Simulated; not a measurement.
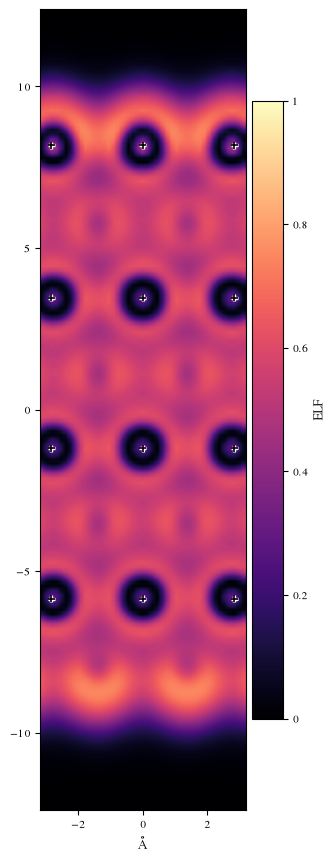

The ELF on a plane through atoms (crosses mark nuclei in the plane).

All numbers below come from DFT PBEsol, scalar-relativistic, plane waves, PAW.

Candidates:
A. Al8HC (slab), a = 2.84 Å, b = 2.84 Å, c = 36.41 Å, α = 90.00°, β = 90.00°, γ = 120.00°. Computed without spin polarisation.
B. Al8HO (slab), a = 2.84 Å, b = 2.84 Å, c = 36.19 Å, α = 90.00°, β = 90.00°, γ = 120.00°. Computed without spin polarisation.
C. Al (slab), a = 2.84 Å, b = 2.84 Å, c = 33.31 Å, α = 90.00°, β = 90.00°, γ = 120.00°. 

Which system is this?

Answer. Candidate C: Al on the (010) plane of the calculation cell, a cut from vacuum to vacuum, which holds Al. Al–Al (2.84 Å): the ELF peaks at about 0.65 between the atoms.

Time and hardware: 3 timed runs behind this (PBEsol relaxation; inputs of 8 to 10 atoms) took 37 s to 12 min of wall time each, on 1 to 2 threads of Arm Neoverse N1 or Intel Xeon at 2.7 GHz. The hosts were shared, and the program was a development build.
